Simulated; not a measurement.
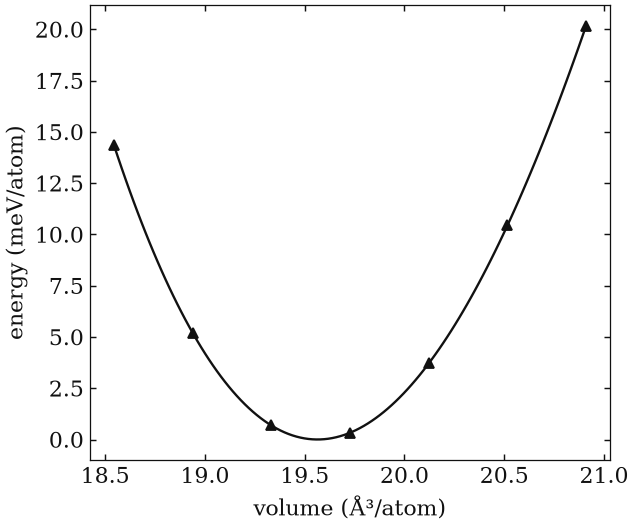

The figure shows the energy against volume.

Calculation: plane-wave DFT, no spin polarisation; energies at scaled volumes of the given cell, shape and fractions fixed, counted from the fit's minimum, third-order Birch-Murnaghan fit. Level: r2SCAN.

For which of these solids was it computed?
A. ZrS, Fm-3m (No. 225)
B. ZnS, F-43m (No. 216)
C. Li₂O, Fm-3m (No. 225)

Answer. B, ZnS: energy from 0.33 meV/atom to 20.19 meV/atom, V0 19.56 Å³/atom, B0 78.6 GPa. The others give: ZrS, energy from 0.23 meV/atom to 39.05 meV/atom, V0 17.82 Å³/atom, B0 140 GPa; Li₂O, energy from 0.19 meV/atom to 24.83 meV/atom, V0 7.969 Å³/atom, B0 87.1 GPa.

Timing: 3 timed runs behind this (r2SCAN equation of state) took 10 to 27 s of wall time each, on 1 to 2 threads of Arm Neoverse N1 or Intel Xeon at 2.3 GHz. Shared hosts; development build.
